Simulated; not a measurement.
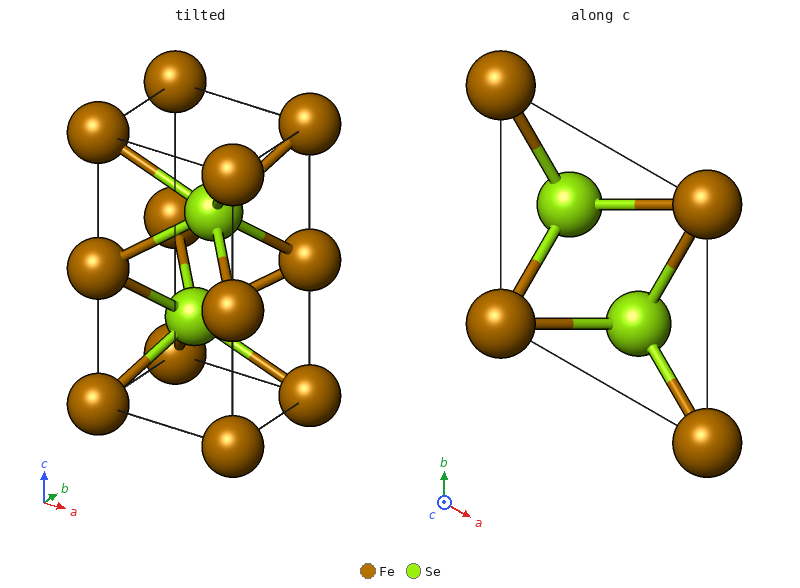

An orthographic ball-and-stick view of the structure, slightly off an axis and along the c axis. Atoms at the boundary of the conventional unit cell (the box) are drawn once for each face, edge or corner they touch. Cell: a = 3.83 Å, b = 3.83 Å, c = 5.02 Å, α = 90.00°, β = 90.00°, γ = 120.00°.

The initial geometry was a structure as deposited in the Crystallography Open Database. Earlier steps of the study may have refined or changed the cell and positions. A calculation with the program used it as input.

Q: What can be read from this drawing?

A: The structure is one of FeSe. The symmetry is that of P6_3/mmc (No. 194), on a primitive hexagonal lattice. The arrangement is known as nickel arsenide (NiAs) type. It has 4 atoms to the cell (2 Fe, 2 Se). The Se atoms are each bonded to six Fe at about 2.5 Å. Some metal-metal contacts may not be counted. The bonds build a three-dimensional framework.

Setup: unnamed code, DFT PBE, scalar-relativistic, plane waves, PAW; a 420 eV plane-wave basis, Brillouin-zone sampling on a 15×15×8 mesh, Gaussian smearing of 0.1 eV, collinear spins.

Q: Which atoms carry magnetic moments in this run, and how do they order?

A: The state reached is ferromagnetic. Sizes: Fe 2.3 μB; net moment 4.6 μB in the run's cell of 4 atoms.

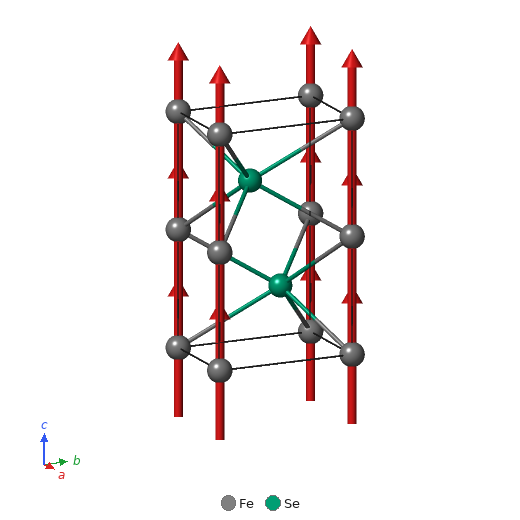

Site moments above 0.25 μB as arrows, small induced ones on non-metal atoms left out (red along the largest or up, blue against, purple across). The run's cell of 4 atoms is drawn.

Q: Predict the gap.

A: No gap: in this calculation bands cross the Fermi level.

Q: How are the electrons shared out in a Bader analysis?

A: Fe +0.57 e; Se -0.57 e.

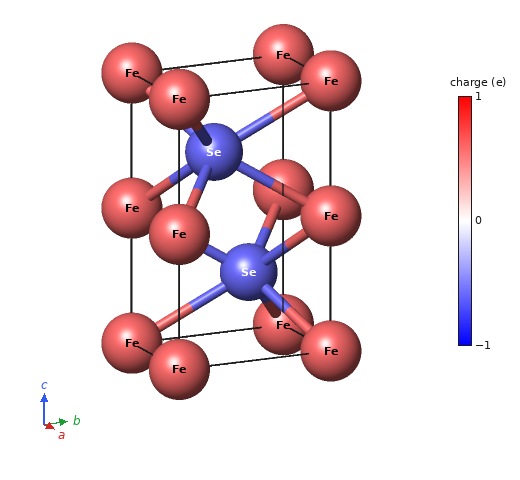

The atoms coloured by those charges. The run's cell of 4 atoms is drawn.

Q: Is the structure relaxed at this level of theory?

A: Yes. All forces vanish to within 0.01 eV/Å. The pressure is 0.0 GPa, close to zero.

Timing: the run behind this (4 atoms in its input, 2 SCF iterations) needed 2.2 min of wall time on one thread of Arm Neoverse V1. Command: `dft run input.yaml --threads 1 --pin off --max-ram 2560MiB --backend cpu --events-out ev --progress --plain --runs-dir out`. The host was shared with other jobs. The program was a development build.
